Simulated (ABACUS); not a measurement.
Electronic-structure run, with input and output: HfB (part 2 of 2)

The same run, continued: HfB (Fm-3m, 2 atoms in the cell); Kohn-Sham DFT of a periodic cell, PBE, spin-orbit coupling, PseudoDojo NC FR 0.4 PBE standard, no spin polarisation (ABACUS 3.10.1); cutoff 1360.57 eV, 6×6×6 k-mesh, fermi-dirac of 0.05 eV. The structure derives from an entry of the Crystallography Open Database. It belongs to a series of runs on one base structure; here: spin_orbit = on.

Geometry of the input (Å; fractional positions):
```
3.2668  0.0000  0.0000
1.6334  2.8292  0.0000
1.6334  0.9431  2.6674
Hf 0.5000  0.5000  0.5000
B  0.0000  0.0000  0.0000
```

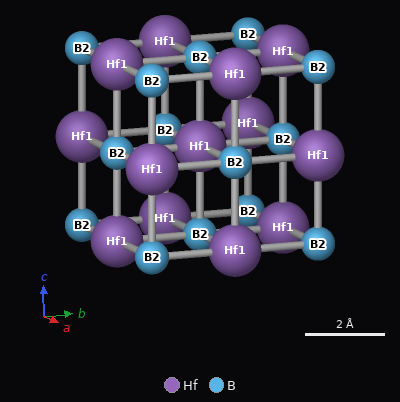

*The input geometry (ball-and-stick view of the cell 4 times as large as that of the calculation, set on its symmetry axes, seen slightly off an axis; atoms are numbered from 1 in the order of the input). An atom can appear more than once, as a periodic image.*

### Log, continued
```
----------------------------------------------------------
     Energy           Rydberg                 eV
----------------------------------------------------------
 E_KohnSham     -118.8974101156      -1617.6822550154
 E_Harris       -118.8971993888      -1617.6793879292
 E_Fermi        1.0780687619         14.6678779978
----------------------------------------------------------

 LCAO ALGORITHM --------------- ION=   1  ELEC=   6--------------------------------
total magnetism (Bohr mag/cell)	-1.00039e-14	-5.6928e-15	-2.25287e-14
       absolute magnetism (Bohr mag/cell) = 2.83972e-14

 Density error is 3.0771643619e-05
----------------------------------------------------------
     Energy           Rydberg                 eV
----------------------------------------------------------
 E_KohnSham     -118.8974104287      -1617.6822592746
 E_Harris       -118.8973720370      -1617.6817369291
 E_Fermi        1.0782397077         14.6702038347
----------------------------------------------------------

 LCAO ALGORITHM --------------- ION=   1  ELEC=   7--------------------------------
total magnetism (Bohr mag/cell)	-2.1301e-15	-6.13877e-16	-9.51346e-15
       absolute magnetism (Bohr mag/cell) = 1.34495e-14

 Density error is 6.15768950244e-06
----------------------------------------------------------
     Energy           Rydberg                 eV
----------------------------------------------------------
 E_KohnSham     -118.8974104304      -1617.6822592984
 E_Harris       -118.8974111022      -1617.6822684383
 E_Fermi        1.0782273079         14.6700351268
----------------------------------------------------------

 LCAO ALGORITHM --------------- ION=   1  ELEC=   8--------------------------------
total magnetism (Bohr mag/cell)	6.82191e-15	-3.88174e-15	4.08043e-15
       absolute magnetism (Bohr mag/cell) = 1.39798e-14

 Density error is 8.11407122389e-07
----------------------------------------------------------
     Energy           Rydberg                 eV
----------------------------------------------------------
 E_KohnSham     -118.8974104304      -1617.6822592986
 E_Harris       -118.8974085665      -1617.6822339387
 E_Fermi        1.0782246833         14.6699994172
----------------------------------------------------------

 LCAO ALGORITHM --------------- ION=   1  ELEC=   9--------------------------------
total magnetism (Bohr mag/cell)	-1.43957e-15	-8.65533e-16	3.55207e-15
       absolute magnetism (Bohr mag/cell) = 1.05319e-14

 Density error is 2.11686512242e-08
----------------------------------------------------------
     Energy           Rydberg                 eV
----------------------------------------------------------
 E_KohnSham     -118.8974104305      -1617.6822592991
 E_KS(sigma->0) -118.8969590770      -1617.6761183196
 E_Harris       -118.8974103538      -1617.6822582552
 E_band         -6.6025820058        -89.8327367917
 E_one_elec     -11.4685079636       -156.0370558636
 E_Hartree      13.1480572590        178.8884963520
 E_xc           -31.2407881579       -425.0527289584
 E_Ewald        -89.3352688609       -1215.4686888701
 E_entropy(-TS) -0.0009027070        -0.0122819589
 E_descf        0.0000000000         0.0000000000
 E_exx          0.0000000000         0.0000000000
 E_Fermi        1.0782250949         14.6700050172
----------------------------------------------------------

 charge density convergence is achieved
 final etot is -1617.6822593 eV
 EFERMI = 14.670005017 eV

 STATE ENERGY(eV) AND OCCUPATIONS    NSPIN == 4
 1/216 kpoint (Cartesian) = 0.0000 0.0000 0.0000 (684 pws)
       1       -44.9177     0.00462963
       2       -44.9177     0.00462963
       3       -18.7767     0.00462963
       4       -18.7767     0.00462963
       5       -11.2640     0.00462963
       6       -11.2640     0.00462963
       7       -11.2640     0.00462963
       8       -11.2640     0.00462963
       9        5.30042     0.00462963
      10        5.30042     0.00462963
      11        16.9522    6.96113e-23
      12        16.9522    6.96113e-23
      13        16.9522    6.96113e-23
      14        16.9522    6.96113e-23
      15        17.2335    2.50921e-25
      16        17.2335    2.50921e-25
      17        18.7110    3.67967e-38
      18        18.7110    3.67967e-38
      19        18.9260    4.99316e-40
      20        18.9260    4.99316e-40
      21        18.9260    4.99316e-40
      22        18.9260    4.99316e-40
      23        19.1067    1.34626e-41
      24        19.1067    1.34626e-41
      25        19.1067    1.34626e-41
      26        19.1067    1.34626e-41
      27        26.6222        0.00000
      28        26.6222        0.00000
      29        28.5389        0.00000
      30        28.5389        0.00000
      31        40.3692        0.00000
      32        40.3692        0.00000
      33        40.5481        0.00000
      34        40.5481        0.00000
      35        40.5481        0.00000
      36        40.5481        0.00000

 2/216 kpoint (Cartesian) = 0.051018 -0.029455 -0.020828 (696 pws)
       1       -44.9063     0.00462963
       2       -44.9063     0.00462963
       3       -18.7793     0.00462963
       4       -18.7793     0.00462963
       5       -11.4161     0.00462963
       6       -11.4161     0.00462963
       7       -11.2821     0.00462963
       8       -11.2821     0.00462963
       9        6.08226     0.00462963
      10        6.08226     0.00462963
      11        15.1426    3.63918e-07
      12        15.1426    3.63918e-07
      13        15.7532    1.80639e-12
      14        15.7532    1.80639e-12
      15        15.8884    1.21080e-13
      16        15.8884    1.21080e-13
      17        18.0695    1.37409e-32
      18        18.0695    1.37409e-32
      19        18.1379    3.49904e-33
      20        18.1379    3.49904e-33
      21        19.6720    1.65631e-46
      22        19.6720    1.65631e-46
      23        22.6289    3.43460e-72
      24        22.6289    3.43460e-72
      25        22.6755    1.35225e-72
      26        22.6755    1.35225e-72
      27        28.4797        0.00000
      28        28.4797        0.00000
      29        29.0801        0.00000
      30        29.0801        0.00000
      31        35.3952        0.00000
      32        35.3952        0.00000
      33        36.9399        0.00000
      34        36.9399        0.00000
      35        37.2507        0.00000
      36        37.2507        0.00000

 3/216 kpoint (Cartesian) = 0.10204 -0.058910 -0.041656 (697 pws)
       1       -44.8834     0.00462963
       2       -44.8834     0.00462963
       3       -18.8287     0.00462963
       4       -18.8287     0.00462963
       5       -11.7188     0.00462963
       6       -11.7188     0.00462963
       7       -11.3195     0.00462963
       8       -11.3195     0.00462963
       9        8.00350     0.00462963
      10        8.00350     0.00462963
      11        12.6648     0.00462963
      12        12.6648     0.00462963
      13        14.0196     0.00462962
      14        14.0196     0.00462962
      15        14.1328     0.00462953
      16        14.1328     0.00462953
      17        19.8983    1.78955e-48
      18        19.8983    1.78955e-48
      19        19.9646    4.76049e-49
      20        19.9646    4.76049e-49
      21        20.6634    4.05483e-55
      22        20.6634    4.05483e-55
      23        26.6306        0.00000
      24        26.6306        0.00000
      25        26.7505        0.00000
      26        26.7505        0.00000
      27        26.8895        0.00000
      28        26.8895        0.00000
      29        31.6504        0.00000
      30        31.6504        0.00000
      31        32.2103        0.00000
      32        32.2103        0.00000
      33        32.3552        0.00000
      34        32.3552        0.00000
      35        36.1531        0.00000
      36        36.1531        0.00000

 4/216 kpoint (Cartesian) = 0.15305 -0.088365 -0.062484 (705 pws)
       1       -44.8720     0.00462963
       2       -44.8720     0.00462963
       3       -18.8661     0.00462963
       4       -18.8661     0.00462963
       5       -11.8646     0.00462963
       6       -11.8646     0.00462963
       7       -11.3398     0.00462963
       8       -11.3398     0.00462963
       9        9.84183     0.00462963
      10        9.84183     0.00462963
      11        10.8229     0.00462963
      12        10.8229     0.00462963
      13        13.4123     0.00462963
      14        13.4123     0.00462963
      15        13.5261     0.00462963
      16        13.5261     0.00462963
      17        21.3583    3.72796e-61
      18        21.3583    3.72796e-61
      19        21.3994    1.63849e-61
      20        21.3994    1.63849e-61
      21        22.5413    1.97746e-71
      22        22.5413    1.97746e-71
      23        23.3595    1.54664e-78
      24        23.3595    1.54664e-78
      25        28.5720        0.00000
      26        28.5720        0.00000
      27        29.2104        0.00000
      28        29.2104        0.00000
      29        29.4746        0.00000
      30        29.4746        0.00000
      31        29.5740        0.00000
      32        29.5740        0.00000
      33        33.7431        0.00000
      34        33.7431        0.00000
      35        38.6756        0.00000
      36        38.6756        0.00000

 5/216 kpoint (Cartesian) = 0.20407 -0.11782 -0.083312 (694 pws)
       1       -44.8834     0.00462963
       2       -44.8834     0.00462963
       3       -18.8287     0.00462963
       4       -18.8287     0.00462963
       5       -11.7188     0.00462963
       6       -11.7188     0.00462963
       7       -11.3195     0.00462963
       8       -11.3195     0.00462963
       9        8.00350     0.00462963
      10        8.00350     0.00462963
      11        12.6648     0.00462963
      12        12.6648     0.00462963
      13        14.0196     0.00462962
      14        14.0196     0.00462962
      15        14.1328     0.00462953
      16        14.1328     0.00462953
      17        19.8983    1.78955e-48
      18        19.8983    1.78955e-48
      19        19.9646    4.76049e-49
      20        19.9646    4.76049e-49
      21        20.6634    4.05483e-55
      22        20.6634    4.05483e-55
      23        26.6306        0.00000
      24        26.6306        0.00000
      25        26.7505        0.00000
      26        26.7505        0.00000
      27        26.8895        0.00000
      28        26.8895        0.00000
      29        31.6504        0.00000
      30        31.6504        0.00000
      31        32.2103        0.00000
      32        32.2103        0.00000
      33        32.3552        0.00000
      34        32.3552        0.00000
      35        36.1531        0.00000
      36        36.1531        0.00000

 6/216 kpoint (Cartesian) = 0.25509 -0.14728 -0.10414 (692 pws)
       1       -44.9063     0.00462963
       2       -44.9063     0.00462963
       3       -18.7793     0.00462963
       4       -18.7793     0.00462963
       5       -11.4161     0.00462963
       6       -11.4161     0.00462963
       7       -11.2821     0.00462963
       8       -11.2821     0.00462963
       9        6.08226     0.00462963
      10        6.08226     0.00462963
      11        15.1426    3.63918e-07
      12        15.1426    3.63918e-07
      13        15.7532    1.80639e-12
      14        15.7532    1.80639e-12
      15        15.8884    1.21080e-13
      16        15.8884    1.21080e-13
      17        18.0695    1.37409e-32
      18        18.0695    1.37409e-32
      19        18.1379    3.49904e-33
      20        18.1379    3.49904e-33
      21        19.6720    1.65631e-46
      22        19.6720    1.65631e-46
      23        22.6289    3.43460e-72
      24        22.6289    3.43460e-72
      25        22.6755    1.35225e-72
      26        22.6755    1.35225e-72
      27        28.4797        0.00000
      28        28.4797        0.00000
      29        29.0801        0.00000
      30        29.0801        0.00000
      31        35.3952        0.00000
      32        35.3952        0.00000
      33        36.9399        0.00000
      34        36.9399        0.00000
      35        37.2507        0.00000
      36        37.2507        0.00000

[... levels at 210 further k points ...]

-------------------------------------------------------------------------------------------
       Total Magnetism (uB)                    x                    y                    z
-------------------------------------------------------------------------------------------
                        Hf1         0.0000000000         0.0000000000         0.0000000000
                         B1         0.0000000000         0.0000000000         0.0000000000
-------------------------------------------------------------------------------------------

-------------------------------------------------------------------------------------------
       Total Magnetism (uB)       Magnitude (uB)       Polar (degree)     Azimuth (degree)
-------------------------------------------------------------------------------------------
                        Hf1         0.0000000000                 -nan         0.0000000000
                         B1         0.0000000000                 -nan         0.0000000000
-------------------------------------------------------------------------------------------

 correction force for each atom along direction 1 is -4.20879e-16
 correction force for each atom along direction 2 is 8.75172e-15
 correction force for each atom along direction 3 is -1.19644e-14
------------------------------------------------------------------------------------------
 TOTAL-FORCE (eV/Angstrom)
------------------------------------------------------------------------------------------
                       Hf1         0.0000000000         0.0000000000         0.0000000000
                        B1         0.0000000000         0.0000000000         0.0000000000
------------------------------------------------------------------------------------------

----------------------------------------------------------------
 TOTAL-STRESS (KBAR)
----------------------------------------------------------------
       285.7668887319         0.0000000122         0.0000000019
         0.0000000122       285.7668892778         0.0000007236
         0.0000000019         0.0000007236       285.7668890011
----------------------------------------------------------------
 TOTAL-PRESSURE: 285.766889 KBAR

 --------------------------------------------
 !FINAL_ETOT_IS -1617.6822592990540670 eV
 --------------------------------------------
```

### Standard output
```
ABACUS v3.10.1

               Atomic-orbital Based Ab-initio Computation at UStc

%%%%%%%%%%%%%%%%%%%%%%%%%%%%%%%%%%%%%%%%%%%%%%%%%%%%%%%%%%%%%%%%%%%%%%%%%%%%%%%%%%%%%%%%%%%%%%%%%%%%%%%%%
 Warning: the number of valence electrons in pseudopotential > 4 for Hf: [Xe] 4f14 5d2 6s2
 Pseudopotentials with additional electrons can yield (more) accurate outcomes, but may be less efficient.
 If you're confident that your chosen pseudopotential is appropriate, you can safely ignore this warning.
%%%%%%%%%%%%%%%%%%%%%%%%%%%%%%%%%%%%%%%%%%%%%%%%%%%%%%%%%%%%%%%%%%%%%%%%%%%%%%%%%%%%%%%%%%%%%%%%%%%%%%%%%

 UNIFORM GRID DIM        : 40 * 40 * 40
 UNIFORM GRID DIM(BIG)   : 8 * 8 * 8
 ---------------------------------------------------------
 Self-consistent calculations for electrons
 ---------------------------------------------------------
 SPIN    KPOINTS         PROCESSORS  THREADS     NBASE
 4       216             4           4           78
 ---------------------------------------------------------
 Use Systematically Improvable Atomic bases
 ---------------------------------------------------------
 ELEMENT ORBITALS        NBASE       NATOM       XC
 Hf      3s2p2d1f-8au    26          1
 B       2s2p1d-7au      13          1
 ---------------------------------------------------------
 Initial plane wave basis and FFT box
 ---------------------------------------------------------
 -------------------------------------------
 SELF-CONSISTENT :
 -------------------------------------------
 START CHARGE      : atomic
 ITER     TMAGX      TMAGY      TMAGZ       AMAG        ETOT/eV          EDIFF/eV         DRHO
 GE1      1.56e-15   1.23e-15   1.03e-15   7.44e-15  -1.61734593e+03   0.00000000e+00   1.0856e-01
 GE2      4.29e-15   4.62e-16   4.08e-16   8.83e-15  -1.61766379e+03  -3.17861952e-01   2.8248e-02
 GE3      2.71e-15  -3.55e-15  -1.27e-14   1.59e-14  -1.61768190e+03  -1.81059302e-02   1.2129e-02
 GE4      3.24e-15   5.97e-16   1.83e-14   2.04e-14  -1.61768219e+03  -2.91520233e-04   9.3690e-04
 GE5      9.62e-16  -1.29e-15  -6.36e-15   9.50e-15  -1.61768226e+03  -6.56179854e-05   3.4704e-04
 GE6     -1.00e-14  -5.69e-15  -2.25e-14   2.84e-14  -1.61768226e+03  -4.25912390e-06   3.0772e-05
 GE7     -2.13e-15  -6.14e-16  -9.51e-15   1.34e-14  -1.61768226e+03  -2.37996656e-08   6.1577e-06
 GE8      6.82e-15  -3.88e-15   4.08e-15   1.40e-14  -1.61768226e+03  -2.13843549e-10   8.1141e-07
 GE9     -1.44e-15  -8.66e-16   3.55e-15   1.05e-14  -1.61768226e+03  -4.67903606e-10   2.1169e-08
----------------------------------------------------------------
 TOTAL-STRESS (KBAR)
----------------------------------------------------------------
       285.7668887319         0.0000000122         0.0000000019
         0.0000000122       285.7668892778         0.0000007236
         0.0000000019         0.0000007236       285.7668890011
----------------------------------------------------------------
 TOTAL-PRESSURE: 285.766889 KBAR
```

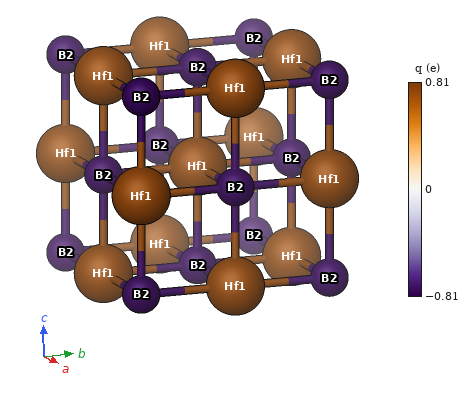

*Mulliken charges, as the colour of each atom (ball-and-stick view of the cell 4 times as large as that of the calculation, set on its symmetry axes, seen slightly off an axis; atoms are numbered from 1 in the order of the input; Mulliken charges depend strongly on the basis).*

By element: Hf +0.77 and B −0.77 e.

### Summary

```tsv
quantity	value
outcome	converged
space group (tolerance 0.01 Å)	Fm-3m (225)
electrons treated	15
free energy	−1617.6823 eV
Fermi energy	14.670 eV
gap on the k-point mesh	none (metallic)
pressure	28.58 GPa
largest force (length of the vector)	under 0.001 eV/Å
hardware	4 threads of Intel Xeon (Sapphire Rapids), 64 GiB of memory available, shared host
```

### Remarks

Points of doubt noted for this run: home made orbitals. The cell is under a pressure of 29 GPa at this level, so it is not at its volume of zero pressure.
